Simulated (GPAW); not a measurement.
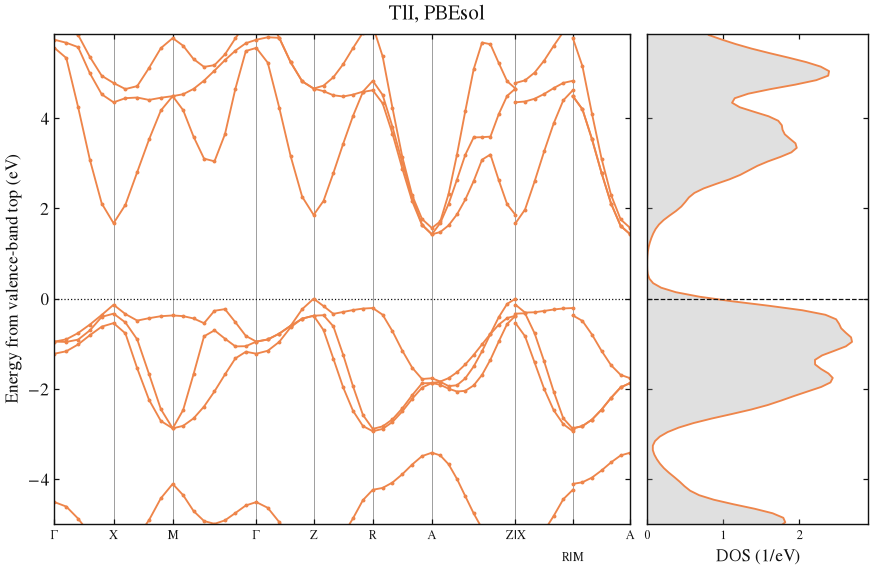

Band structure and density of states. Energies are counted from the top of the valence band. The DOS curve is built from the levels of the k mesh with Gaussians 0.55 eV wide, which also blur the band edges; ripples of that width can come from the mesh.

> Which Bravais lattice do the labels of the path belong to?

A primitive tetragonal lattice: the path Γ–X–M–Γ–Z–R–A–Z|X–R|M–A runs through the special points of its Brillouin zone.

Input of the run:

```python
from ase import Atoms
from ase.dft.bandgap import bandgap
from ase.io import write
from ase.units import GPa
from gpaw import GPAW, PW, setup_paths

setup_paths.insert(0, '.')

atoms = Atoms(['Tl', 'I'],
              cell=[[4.15602, 0.0, 0.0],
                    [0.0, 4.15602, 0.0],
                    [0.0, 0.0, 4.2832364044]],
              scaled_positions=[[0.0, 0.0, 0.0],
                                [0.5, 0.5, 0.5]],
              pbc=True)

calc = GPAW(mode=PW(600),
            xc='PBEsol',
            kpts={'size': (6, 6, 6), 'gamma': True},
            occupations={'name': 'fermi-dirac', 'width': 0.05},
            nbands=19,
            convergence={'density': 1e-05, 'energy': 1e-05},
            maxiter=150,
            txt='gpaw.txt')
atoms.calc = calc
energy = atoms.get_potential_energy()
forces = atoms.get_forces()
stress = atoms.get_stress()
calc.write('gs.gpw')
write('result.traj', atoms)
print(f'Energy: {energy:.6f} eV')
print('Forces (eV/A):')
print(forces.round(4))
print('Stress (GPa):', (stress / GPa).round(3))
print('Fermi level:', round(calc.get_fermi_level(), 4), 'eV')
print(f'Gap: {bandgap(calc)[0]:.4f} eV, direct: {bandgap(calc, direct=True)[0]:.4f} eV')

path = atoms.cell.bandpath('GXMGZRAZ,XR,MA', npoints=60, eps=1e-4)
bs_calc = calc.fixed_density(kpts=path, symmetry='off', nbands=33,
                             convergence={'bands': 'CBM+6.0', 'eigenstates': 1e-6}, txt='bands.txt')
bs = bs_calc.band_structure()
bs.write('bs.json')
print(f'Gap on the path: {bandgap(bs_calc)[0]:.4f} eV')
```

System: TlI, space group P4/mmm (No. 123), 2 atoms in the cell.

Level of theory: PBEsol, PAW data sets generated in the run's folder for this functional, no spin polarisation, no spin-orbit coupling, 6×6×6 k mesh, 600 eV cutoff, Fermi-Dirac smearing of 0.05 eV; code GPAW 26.7.0.

> Metal, semiconductor or insulator, and what is the gap?

A semiconductor. The gap along this path is 1.43 eV and indirect, from the valence-band top at Z to the conduction-band bottom at A; the smallest direct gap is 1.81 eV, at X.

> How many bands meet at the valence-band top?

The top valence level at Z is a single band, not degenerate (spin aside).

> How much do the top valence band and the lowest conduction band disperse along the path?

The top valence band spans 1.8 eV and the lowest conduction band 4.1 eV.

Spin-orbit coupling is left out, which matters for Tl and I. The cell is under a strain of −1 % (tetragonal).

Run time: the PBEsol band structure behind this (2 atoms in its input) took 34 s of wall time on one thread of Intel Xeon 6975P-C (Granite Rapids). The host was shared with other jobs.
